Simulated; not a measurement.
**TlSbTe2 (R-3m): exact exchange against the cheap answer (a further series)**

How far do hybrid functionals move TlSbTe2 (R-3m) from its cheap description, and at what price?

Method: DFT at several levels, plane waves, PAW.

2 further runs of the same task are left out: 1 that didn't finish, 1 set aside as unsound or not needed. Runs told in other sessions of the task aren't counted.

### Step 1. The system as given

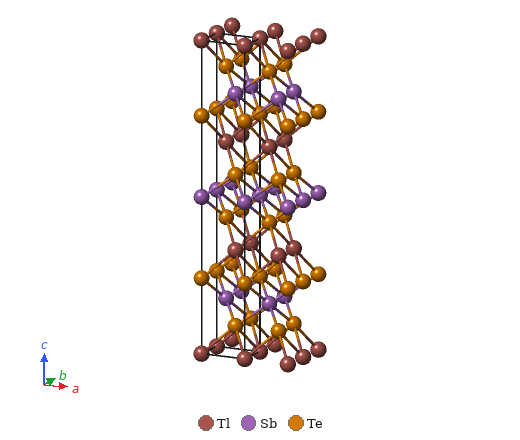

The starting structure, seen slightly off an axis (thallium brown, antimony purple, tellurium orange). 2×2×1 cells are drawn. Atoms on the faces are drawn again on the opposite ones. The cell drawn here is the conventional one.

Coordinates:

```cif
data_structure
_symmetry_space_group_name_H-M 'R-3m:H'
_symmetry_Int_Tables_number 166
_cell_length_a 4.4399
_cell_length_b 4.4399
_cell_length_c 23.1467
_cell_angle_alpha 90.000
_cell_angle_beta 90.000
_cell_angle_gamma 120.000
_cell_volume 395.16
loop_
_atom_site_label
_atom_site_type_symbol
_atom_site_symmetry_multiplicity
_atom_site_Wyckoff_symbol
_atom_site_fract_x
_atom_site_fract_y
_atom_site_fract_z
_atom_site_occupancy
Tl1 Tl 3 a 0.00000 0.00000 0.00000 1
Sb1 Sb 3 b 0.66667 0.33333 0.83333 1
Te1 Te 6 c 0.33333 0.66667 0.90745 1
```

An earlier run on this cell at PBE gave 1.83 GPa at 32.930 Å³/atom (6×6×6 mesh), mesh gap 0.02 eV.

The cell stays fixed from here on.

Levels to run, all on a 6×6×6 mesh: LC-ωPBE; HSE06 form (fraction 0.2); r²SCAN0 form (fraction 0.15). Hardware: 4 threads of Arm Neoverse V2, shared host.

An earlier series ran PBE on this mesh: volume 32.930 Å³/atom, pressure 1.83 GPa, gap on the mesh 0.02 eV.

### Step 2. LC-ωPBE

Contents of input.yaml:

```yaml
crystal:
  lattice:
    - [2.2199593619, 1.2816941352, 7.7155536172]
    - [-2.2199593619, 1.2816941352, 7.7155536172]
    - [0.0, -2.5633882704, 7.7155536172]
  atoms:
    - { symbol: Tl, position: [0.0, 0.0, 0.0] }
    - { symbol: Sb, position: [0.5, 0.5, 0.5] }
    - { symbol: Te, position: [0.2407808952, 0.2407808952, 0.2407808952] }
    - { symbol: Te, position: [0.7592191048, 0.7592191048, 0.7592191048] }
basis:
  ecutwfc: 420
  ecutrho_ratio: 4
kpoints:
  mp_grid: { grid: [6, 6, 6] }
hamiltonian:
  xc: lc_wpbe
scf:
  occupations: { method: gaussian, width: 0.05 }
  n_extra_bands: 13
output:
  forces: true
  stress: true
  eigenvalues: true
  populations: true
  dos: { projected: true, de: 0.02 }
```

Launch:

```sh
$ dft run input.yaml --threads 4 --pin off --max-ram 8192MiB --backend cpu --events-out ev --progress --plain --runs-dir out
```

The program printed:

```text
Warning: output.stress: scf.convergence.dr2_threshold = 1e-7 eV (the SCF's general default) is looser than the 4e-10 eV advised for a printed stress (1e-10 eV for each atom of the cell: 4). What an SCF threshold leaves in a stress goes as its square root, and in the free energy as the threshold itself, and one threshold admits the most on a small cell: of the crystals measured, under no hybrid functional and no lock of the moments, on runs that ended without the residual-converged pass, on stresses that held no estimate of that error, the worst erred by over 100 MPa in a component at 1e-7 eV an atom and by under 5 at 1e-10. Set scf.convergence.dr2_threshold to 4e-10 eV or tighter. The threshold is an SCF's pass mark: one that does not reach it within its budget of iterations ends unconverged, or closes short of it on a stop that the run arms, and scf.convergence.dr2_threshold's page says what that costs each kind of run
Warning: output.stress: scf.exx.energy_threshold = 1e-6 eV is looser than the 4e-8 eV advised for a stress under a hybrid functional (1e-8 eV for each atom of the cell: 4). Every SCF of the exchange loop can meet its threshold on dr2 while the loop round them stops early: no threshold on dr2 bounds what that leaves in the stress. Set scf.exx.energy_threshold to 4e-8 eV or tighter. The threshold is the loop's pass mark: a loop that does not reach it within its budget of cycles ends unconverged, and scf.exx.energy_threshold's page has the law
Warning: RAYON_NUM_THREADS=4 ignored (pool sized by the plan → 4); use --threads N
basis.fft_grid_basis auto: the FFT boxes are laid along the combinations [[1, 0, -1], [0, 1, -1], [0, 0, 1]] of the cell's own vectors, 4.440, 4.440 and 8.130 Å long. The dense box has 30×30×60 points. Along the cell's own vectors, as sized, it would have 60×60×60, 4.00 times as many. Of the 12 symmetry operations that the crystal satisfies within crystal.symmetry.tolerance (time reversal apart; of a slab, those that keep its plane) the dense box along the cell's own vectors carries 12, and the one as laid loses 8 of those. basis.fft_grid_basis: typed keeps the cell's own vectors: state it where this run's energies or levels are differenced outside the engine with another run's, or held beside a run that keeps those vectors.
scf.n_extra_bands = 13 over 30 filled bands (N_el = 60.0): the run solves 43 bands
Engine: dft, aarch64-unknown-linux-gnu
Pseudopotentials: kind: paw
Pseudopotential: Tl, paw, valence charge 13, recommended cutoff 420 eV (normal), Tl.paw
Pseudopotential: Sb, paw, valence charge 15, recommended cutoff 420 eV (normal), Sb.paw
Pseudopotential: Te, paw, valence charge 16, recommended cutoff 420 eV (normal), Te.paw
Functional definition: LC-wPBE
  parameter omega = 0.4/bohr
  exchange = pbe_x_sr(omega) + exact_x_lr(omega)
  correlation = pbe_c
Crystal: 4 atoms, lattice volume = 131.719 Å³
Basis set: ecut = 420 eV, 2611 PW (Γ), FFT grids on a1−a3, a2−a3, a3, exchange–correlation on 60×60×120 points (8 copies of the dense FFT grid, shifted against one another)
Bands: 43, of which v1, the nominal top of the filled ones, is band 30 counted from 1 (29 counted from 0)
Symmetry: 12 space group operations
Space group: R-3m (ITA 166), of the structure as read, at distance tolerance 5.1e-5 Å
k-points: 32 of 216
Non-local potential: Tl, projectors of the file, l = 0: 2, l = 1: 2, l = 2: 2, l = 3: 1
Non-local potential: Sb, projectors of the file, l = 0: 2, l = 1: 2, l = 2: 2, l = 3: 2
Non-local potential: Te, projectors of the file, l = 0: 2, l = 1: 2, l = 2: 2, l = 3: 2
PAW form: soft (Blöchl's): semilocal exchange-correlation on the pseudo side does not see the compensation charge
PAW frozen core: Tl, regenerated for the run's functional, and the local potential with it (the file was generated under x = pbe(κ = 0.804, μ = 0.2195149727645171), c = pbe(β = 0.06672455060314922))
PAW frozen core: Sb, regenerated for the run's functional, and the local potential with it (the file was generated under x = pbe(κ = 0.804, μ = 0.2195149727645171), c = pbe(β = 0.06672455060314922))
PAW frozen core: Te, regenerated for the run's functional, and the local potential with it (the file was generated under x = pbe(κ = 0.804, μ = 0.2195149727645171), c = pbe(β = 0.06672455060314922))
PAW one-centre angular grid: Tl, 590 points (default); XC on 64 Gauss nodes
PAW one-centre angular grid: Sb, 590 points (default); XC on 64 Gauss nodes
PAW one-centre angular grid: Te, 590 points (default); XC on 64 Gauss nodes
Initial density: superposition of atomic densities (neutral atoms: chi_scale 0, normalization atom), corrected by the library's trained network
Initial wavefunctions: pseudopotential atomic-orbital guess
Functional: x = pbe(κ = 0.804, μ = 0.2195149727645171), c = pbe(β = 0.06672455060314922), warm-up for x = pbe(κ = 0.804, μ = 0.2195149727645171) + 1 (exact − pbe) at long range (ω = 0.7558904498503081 Å⁻¹), c = pbe(β = 0.06672455060314922)
SCF iter   1: F=—  HF=-31889.445280 eV  |F-HF|=—  |Δ(HF+E_count)|=         —  Δρ=1.54e-3  dr2=4.89e-3  ethr=1.77e-3  ⟨swp⟩=15.6  Hψ=6863  notcnv=1
preconditioner: auto → Kerker (q_TF=auto, 2.393 Å⁻¹)  [metal: Δε(μ)=0.020 eV  Ē_g=12.729 eV  σ=0.050 eV  W_gap=0.22  n_scr=28 (ndim 8)  ℏωp=17.7 eV  f_vac=0.021  D(μ)=0.20/eV (n_scr^D=0)]
SCF iter   2: F=—  HF=-31889.445049 eV  |F-HF|=—  |Δ(HF+E_count)|=   2.31e-4  Δρ=7.33e-4  dr2=1.43e-3  ethr=8.15e-6  ⟨swp⟩=4.6  Hψ=3481  notcnv=0  defer=14
iter 3 solved again at ethr=2.00e-7 eV; its pass at ethr=2.38e-6 eV (dr2=1.20e-4 eV) is discarded
SCF iter   3: F=—  HF=-31889.444896 eV  |F-HF|=—  |Δ(HF+E_count)|=   1.53e-4  Δρ=1.88e-4  dr2=1.18e-4  ethr=2.00e-7  ⟨swp⟩=2.9  Hψ=5115  notcnv=0  defer=2
SCF iter   4: F=—  HF=-31889.444916 eV  |F-HF|=—  |Δ(HF+E_count)|=   2.01e-5  Δρ=7.05e-5  dr2=2.68e-5  ethr=1.97e-7  ⟨swp⟩=3.0  Hψ=2434  notcnv=0  defer=1
SCF iter   5: F=—  HF=-31889.444919 eV  |F-HF|=—  |Δ(HF+E_count)|=   2.99e-6  Δρ=3.59e-5  dr2=8.47e-6  ethr=4.46e-8  ⟨swp⟩=3.0  Hψ=2466  notcnv=0  defer=1
SCF iter   6: F=—  HF=-31889.444920 eV  |F-HF|=—  |Δ(HF+E_count)|=   1.03e-6  Δρ=1.43e-5  dr2=9.82e-7  ethr=1.41e-8  ⟨swp⟩=3.0  Hψ=2560  notcnv=0  defer=1
SCF iter   7: F=—  HF=-31889.444920 eV  |F-HF|=—  |Δ(HF+E_count)|=   1.30e-7  Δρ=5.02e-6  dr2=7.31e-8  ethr=1.64e-9  ⟨swp⟩=3.0  Hψ=2603  notcnv=0  defer=1
SCF iter   8: F=—  HF=-31889.444920 eV  |F-HF|=—  |Δ(HF+E_count)|=   9.15e-9  Δρ=2.12e-6  dr2=8.55e-9  ethr=1.22e-10  ⟨swp⟩=4.0  Hψ=3169  notcnv=0  defer=1
SCF iter   9: F=—  HF=-31889.444920 eV  |F-HF|=—  |Δ(HF+E_count)|=  5.86e-10  Δρ=7.28e-7  dr2=9.22e-10  ethr=1.42e-11  ⟨swp⟩=3.0  Hψ=3108  notcnv=0  defer=1
[... 1 line left out ...]
SCF 1 converged in 10 iterations: F = -31889.444920 eV  dr2 = 1.29e-10
Initial density: handed on by an earlier stage of this run
Initial wavefunctions: those handed on with the density
Functional: x = pbe(κ = 0.804, μ = 0.2195149727645171) + 1 (exact − pbe) at long range (ω = 0.7558904498503081 Å⁻¹), c = pbe(β = 0.06672455060314922)
Exchange kernel: α = 0.0000 at short range, 1.0000 at long range (ω = 0.7559 Å⁻¹), several ranges, Wigner–Seitz truncation, v(0) = 30684.4734 eV·Å³, q-mesh 6×6×6, nearest image of the exchange supercell L = 26.64 Å, pair-density grid 27×27×54, without the augmentation charges, whose exchange is taken in its separable form by FFT convolution over the k-point mesh (the finest that the files' search goes to), smooth part of the exact exchange by density-matrix convolution
Frozen-core exchange: fock
[... 2 lines left out ...]
preconditioner: auto → none  [insulator: Δε(μ)=1.463 eV  Ē_g=19.456 eV  σ=0.050 eV  W_gap=1.00  n_scr=28 (ndim 8)  ℏωp=17.7 eV  f_vac=0.023  D(μ)=0.00/eV (n_scr^D=0)]
[... 6 lines left out ...]
SCF 2 converged in 7 iterations: F = -31871.302920 eV  dr2 = 5.83e-9
  Residual-converged pass: ⟨swp⟩=3.0  Hψ=3024  notcnv=0  max |occ|·‖R‖ = 6.3e-6 eV (tolerance 6.7e-6 eV)  dr2=7.09e-9  dr2_onsite=2.57e-9  max |Δocc| = 2.8e-93
hybrid outer 1: dexx = +1.386e-1 eV, tail = 1.68e-1 eV
Exchange kernel: α = 0.0000 at short range, 1.0000 at long range (ω = 0.7559 Å⁻¹), several ranges, Wigner–Seitz truncation, v(0) = 30684.4734 eV·Å³, q-mesh 6×6×6, nearest image of the exchange supercell L = 26.64 Å, pair-density grid 27×27×54, without the augmentation charges, whose exchange is taken in its separable form by FFT convolution over the k-point mesh (the finest that the files' search goes to), smooth part of the exact exchange by density-matrix convolution
Frozen-core exchange: fock
[... 1 line left out ...]
preconditioner: auto → none  [insulator: Δε(μ)=2.835 eV  Ē_g=19.515 eV  σ=0.050 eV  W_gap=1.00  n_scr=28 (ndim 8)  ℏωp=17.7 eV  f_vac=0.019  D(μ)=0.00/eV (n_scr^D=0)]
[... 7 lines left out ...]
SCF 3 converged in 8 iterations: F = -31871.498816 eV  dr2 = 3.26e-11
  Residual-converged pass: ⟨swp⟩=3.8  Hψ=2812  notcnv=0  max |occ|·‖R‖ = 2.7e-7 eV (tolerance 2.7e-7 eV)  dr2=3.43e-11  dr2_onsite=5.02e-12  max |Δocc| = 0.0e0
hybrid outer 2: dexx = +2.526e-2 eV, tail = 3.30e-2 eV, Δε = 6.78e-1 eV (about 4.36e-1 eV left of the loop's levels), ΔF = 1.71e-1 eV/Å (tail 7.46e-1)
Exchange kernel: α = 0.0000 at short range, 1.0000 at long range (ω = 0.7559 Å⁻¹), several ranges, Wigner–Seitz truncation, v(0) = 30684.4734 eV·Å³, q-mesh 6×6×6, nearest image of the exchange supercell L = 26.64 Å, pair-density grid 27×27×54, without the augmentation charges, whose exchange is taken in its separable form by FFT convolution over the k-point mesh (the finest that the files' search goes to), smooth part of the exact exchange by density-matrix convolution
Frozen-core exchange: fock
[... 1 line left out ...]
preconditioner: auto → none  [insulator: Δε(μ)=3.195 eV  Ē_g=19.530 eV  σ=0.050 eV  W_gap=1.00  n_scr=28 (ndim 8)  ℏωp=17.7 eV  f_vac=0.020  D(μ)=0.00/eV (n_scr^D=0)]
[... 3 lines left out ...]
SCF 4 stopped early in 4 iterations: F = -31871.542814 eV  dr2 = 7.17e-4
  Residual-converged pass: ⟨swp⟩=3.5  Hψ=2870  notcnv=0  max |occ|·‖R‖ = 6.6e-6 eV (tolerance 6.7e-6 eV)  dr2=7.17e-4  dr2_onsite=1.49e-7  max |Δocc| = 0.0e0
hybrid outer 3: dexx = +1.084e-2 eV, tail = 2.33e-2 eV, Δε = 2.68e-1 eV (about 6.62e-2 eV left of the loop's levels), ΔF = 1.22e-1 eV/Å (tail 2.33e-1)
Exchange kernel: α = 0.0000 at short range, 1.0000 at long range (ω = 0.7559 Å⁻¹), several ranges, Wigner–Seitz truncation, v(0) = 30684.4734 eV·Å³, q-mesh 6×6×6, nearest image of the exchange supercell L = 26.64 Å, pair-density grid 27×27×54, without the augmentation charges, whose exchange is taken in its separable form by FFT convolution over the k-point mesh (the finest that the files' search goes to), smooth part of the exact exchange by density-matrix convolution
Frozen-core exchange: fock
[... 1 line left out ...]
preconditioner: auto → none  [insulator: Δε(μ)=3.409 eV  Ē_g=19.533 eV  σ=0.050 eV  W_gap=1.00  n_scr=28 (ndim 8)  ℏωp=17.7 eV  f_vac=0.021  D(μ)=0.00/eV (n_scr^D=0)]
[... 6 lines left out ...]
SCF iter   7: F=—  HF=-31871.544752 eV  |F-HF|=—  |Δ(HF+E_count)|=   1.94e-5  Δρ=2.45e-5  dr2=4.05e-6  ethr=1.85e-11  ⟨swp⟩=5.2  Hψ=5403  notcnv=0  defer=2
SCF iter   8: F=—  HF=-31871.544756 eV  |F-HF|=—  |Δ(HF+E_count)|=   3.70e-6  Δρ=1.28e-5  dr2=6.06e-7  ethr=1.85e-11  ⟨swp⟩=5.3  Hψ=5320  notcnv=0  defer=2
SCF iter   9: F=—  HF=-31871.544757 eV  |F-HF|=—  |Δ(HF+E_count)|=   9.17e-7  Δρ=5.35e-6  dr2=1.71e-7  ethr=1.85e-11  ⟨swp⟩=5.3  Hψ=4284  notcnv=0  defer=4
SCF iter  10: F=—  HF=-31871.544757 eV  |F-HF|=—  |Δ(HF+E_count)|=   1.28e-8  Δρ=2.58e-6  dr2=2.94e-8  ethr=1.85e-11  ⟨swp⟩=4.6  Hψ=3777  notcnv=0  defer=9
SCF iter  11: F=—  HF=-31871.544757 eV  |F-HF|=—  |Δ(HF+E_count)|=   3.28e-9  Δρ=4.91e-7  dr2=1.11e-9  ethr=1.85e-11  ⟨swp⟩=3.9  Hψ=2915  notcnv=0  defer=12
SCF iter  12: F=-31871.544757 eV  HF=-31871.544757 eV  |F-HF|=7.28e-12  |Δ(HF+E_count)|=   1.20e-9  Δρ=1.23e-7  dr2=5.94e-11  ethr=1.00e-12  ⟨swp⟩=3.8  Hψ=3040  notcnv=0
SCF 5 converged in 12 iterations: F = -31871.544757 eV  dr2 = 5.94e-11
  Residual-converged pass: ⟨swp⟩=3.0  Hψ=2823  notcnv=0  max |occ|·‖R‖ = 2.7e-7 eV (tolerance 2.7e-7 eV)  dr2=5.89e-11  dr2_onsite=6.05e-12  max |Δocc| = 0.0e0
hybrid outer 4: dexx = +7.647e-4 eV, tail = 4.49e-5 eV, Δε = 7.08e-2 eV (about 1.98e-2 eV left of the loop's levels), ΔF = 3.80e-2 eV/Å (tail 1.06e-2)
Exchange kernel: α = 0.0000 at short range, 1.0000 at long range (ω = 0.7559 Å⁻¹), several ranges, Wigner–Seitz truncation, v(0) = 30684.4734 eV·Å³, q-mesh 6×6×6, nearest image of the exchange supercell L = 26.64 Å, pair-density grid 27×27×54, without the augmentation charges, whose exchange is taken in its separable form by FFT convolution over the k-point mesh (the finest that the files' search goes to), smooth part of the exact exchange by density-matrix convolution
Frozen-core exchange: fock
SCF iter   1: F=—  HF=-31871.544756 eV  |F-HF|=—  |Δ(HF+E_count)|=         —  Δρ=3.28e-6  dr2=4.07e-8  ethr=1.31e-8  ⟨swp⟩=5.3  Hψ=2947  notcnv=0
preconditioner: auto → none  [insulator: Δε(μ)=3.483 eV  Ē_g=19.539 eV  σ=0.050 eV  W_gap=1.00  n_scr=28 (ndim 8)  ℏωp=17.7 eV  f_vac=0.021  D(μ)=0.00/eV (n_scr^D=0)]
SCF iter   2: F=—  HF=-31871.544756 eV  |F-HF|=—  |Δ(HF+E_count)|=   3.52e-8  Δρ=2.35e-6  dr2=9.42e-9  ethr=4.52e-11  ⟨swp⟩=4.4  Hψ=3414  notcnv=0  defer=9
SCF iter   3: F=—  HF=-31871.544756 eV  |F-HF|=—  |Δ(HF+E_count)|=  7.53e-10  Δρ=6.30e-7  dr2=7.61e-10  ethr=1.35e-11  ⟨swp⟩=3.7  Hψ=2598  notcnv=0  defer=16
SCF iter   4: F=-31871.544756 eV  HF=-31871.544756 eV  |F-HF|=1.20e-10  |Δ(HF+E_count)|=  3.27e-11  Δρ=2.00e-7  dr2=1.64e-10  ethr=1.14e-12  ⟨swp⟩=3.6  Hψ=2797  notcnv=0  defer=15
SCF 6 converged in 4 iterations: F = -31871.544756 eV  dr2 = 1.64e-10
  Residual-converged pass: ⟨swp⟩=3.0  Hψ=3172  notcnv=0  max |occ|·‖R‖ = 2.4e-7 eV (tolerance 2.7e-7 eV)  dr2=1.76e-10  dr2_onsite=5.33e-12  max |Δocc| = 0.0e0
hybrid outer 5: dexx = +5.277e-8 eV, tail = 2.65e-9 eV, Δε = 2.48e-4 eV (about 2.64e-5 eV left of the loop's levels), ΔF = 5.77e-4 eV/Å (tail 1.98e-4)
hybrid SCF converged: 5 outer / 35 inner (+10 warm-up), last move |dexx| = 5.28e-8 eV, tail = 2.65e-9 eV
Stability not checked: this state was not tested for a lower state beside it, because the functional holds exact exchange (a hybrid, or Hartree-Fock), whose exchange loop this test does not read (fock_operator; see scf.lower_state_search)
Free energy (F): -31871.544756 eV
Frozen-core exchange: fock
Harris-Foulkes:  -31871.544756 eV  (|F-HF|=1.20e-10)
Internal energy: -31871.544756 eV  (E = F + TS)
E sigma→0 (E₀):  -31871.544756 eV
Fermi energy:    8.835454 eV
--- Per-component energies (eV) ---
  E_band       = -1010.710813
  E_kinetic    = 899.112814
  E_local      = -5253.329006  (includes V_loc(G=0)·N_el)
  E_nonlocal   = 56.102865
  E_hartree    = 2774.633270
  E_xc         = -379.870149
  E_vxc        = -283.019908  (∫ρ·V_xc dr)
  E_exx        = -304.202520  (= α·E_x^exact, valence–valence)
  E_paw        = -23979.577916  (= ΣΔE_a)
  E_vpaw       = -1370.438447  (= ΣTr[D̂ρ^β])
  E_aug_tail   = -0.000354  (compensation charges beyond the density's cutoff)
  E_ewald      = -5688.004886
  E_core_change = 3.591127  (= ΣΔE_core)
  E_smearing   = -0.000000  (= −TS)
  E_closure    = 0.000000  (closes the sum)
  Σ components = -31871.544756   (vs F -31871.544756, Δ=-7.28e-12)
--- Forces (eV/Å), atoms counted from 1 ---
  atom   1  Tl     0.00000000     0.00000000     0.00000000
  atom   2  Sb     0.00000000     0.00000000     0.00000000
  atom   3  Te     0.00000000     0.00000000    -0.55021151
  atom   4  Te     0.00000000    -0.00000000     0.55021151
  max |Σ_I F_I| component: 3.33e-16 eV/Å
--- Stress (GPa, compression-positive) ---
       -0.924599       0.000000       0.000000
        0.000000      -0.924599      -0.000000
        0.000000      -0.000000      -0.112393
  P = ⅓ Tr σ = -0.6539 GPa (-6.539 kbar)
--- Band table (eV; the first three rows and the last of 32) ---
  k-point 0: bands = ["-33.1969", "-33.1969", "-33.1963", "-33.1963", "-33.1860", "-33.1860", "-33.1843", "-33.1843", "-33.1785", "-33.1782", "-26.9615", "-26.9615", "-26.9580", "-26.9562", "-26.9562", "-10.0023", "-7.6747", "-7.3831", "-7.3831", "-7.3338", "-7.3119", "-7.3119", "-4.5557", "0.6494", "3.6523", "3.6523", "3.6990", "4.8633", "4.8633", "7.0940", "10.5769", "11.2030", "11.2030", "15.8956", "16.3168", "16.3168", "16.5752", "16.7878", "16.7878", "18.4461", "19.4013", "19.4183", "19.4183"]
  k-point 1: bands = ["-33.1966", "-33.1966", "-33.1963", "-33.1959", "-33.1859", "-33.1859", "-33.1844", "-33.1842", "-33.1783", "-33.1779", "-26.9626", "-26.9607", "-26.9574", "-26.9567", "-26.9563", "-9.6972", "-7.7717", "-7.3709", "-7.3417", "-7.3187", "-7.3092", "-7.1090", "-4.4258", "-0.5164", "2.3787", "3.0257", "3.5646", "4.7526", "5.2514", "5.8718", "11.8460", "11.9084", "12.4232", "14.8894", "15.3717", "15.7472", "15.9487", "17.4790", "17.8163", "18.7298", "19.5499", "20.0618", "20.2997"]
  k-point 2: bands = ["-33.1964", "-33.1960", "-33.1959", "-33.1952", "-33.1857", "-33.1856", "-33.1848", "-33.1840", "-33.1778", "-33.1773", "-26.9651", "-26.9598", "-26.9576", "-26.9560", "-26.9556", "-8.8544", "-7.8047", "-7.3625", "-7.3555", "-7.2925", "-7.2875", "-6.7666", "-4.7867", "-1.2373", "0.1974", "2.2005", "3.3135", "4.3252", "4.3987", "5.0374", "12.2807", "13.0301", "13.0863", "14.8429", "15.3211", "15.4238", "17.0721", "17.1773", "18.6718", "19.3981", "20.3391", "20.8805", "22.1206"]
  k-point 31: bands = ["-33.1969", "-33.1969", "-33.1964", "-33.1964", "-33.1859", "-33.1859", "-33.1844", "-33.1844", "-33.1784", "-33.1783", "-26.9615", "-26.9615", "-26.9580", "-26.9562", "-26.9562", "-9.8523", "-8.1909", "-7.3831", "-7.3831", "-7.3318", "-7.3118", "-7.3118", "-3.2167", "-1.1818", "3.7230", "3.7230", "4.7275", "4.7275", "5.1526", "6.2547", "11.6367", "11.6772", "11.6772", "14.2602", "15.0142", "15.0142", "16.9350", "17.2752", "17.4258", "17.4258", "19.2502", "19.2502", "21.5083"]
--- Löwdin populations: 4 sites ---
  site symbol       q [e]
     0     Tl     12.9932
     1     Sb     14.3746
     2     Te     16.2446
     3     Te     16.2446
  spilling = 0.002383 (of n_electrons = 60.000000)
```

It took 3.2 min on 4 threads of Arm Neoverse V2, shared host; peak memory 4.4 GiB.

Read off: volume 32.930 Å³/atom, pressure -0.65 GPa, gap on the mesh 3.48 eV.

Counts of states by energy window, in eV from the valence-band top:

| from | to | total | Te 5p | Sb 5p | Tl 6p |
| --- | --- | --- | --- | --- | --- |
| -7 | -6 | 1.41 | 0.76 | 0.42 | 0.10 |
| -6 | -5 | 2.00 | 1.13 | 0.62 | 0.09 |
| -5 | -4 | 1.76 | 1.02 | 0.49 | 0.07 |
| -4 | -3 | 1.71 | 1.24 | 0.17 | 0.18 |
| -3 | -2 | 2.31 | 1.89 | 0.08 | 0.14 |
| -2 | -1 | 2.28 | 1.57 | 0.06 | 0.12 |
| -1 | 0 | 0.31 | 0.19 | 0.01 | 0.01 |
| 0 | 1 | 0.00 | 0.00 | 0.00 | 0.00 |
| 1 | 2 | 0.00 | 0.00 | 0.00 | 0.00 |
| 2 | 3 | 0.00 | 0.00 | 0.00 | 0.00 |
| 3 | 4 | 0.01 | 0.00 | 0.00 | 0.00 |
| 4 | 5 | 2.55 | 0.43 | 1.14 | 0.65 |
| 5 | 6 | 2.36 | 0.54 | 1.03 | 0.51 |
| 6 | 7 | 1.06 | 0.28 | 0.37 | 0.21 |

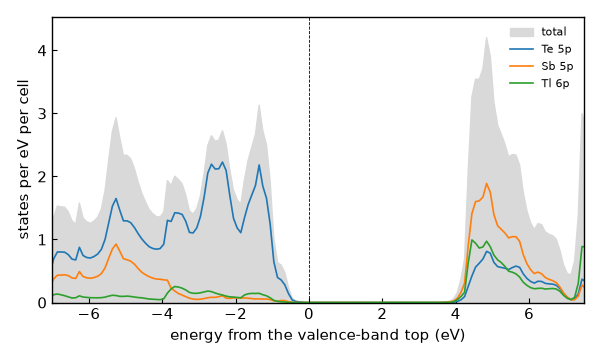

Total and projected density of states, in bins of 0.1 eV; the range shown is -7 to 7.48289 eV.

(Continued in part 2 of 3.)
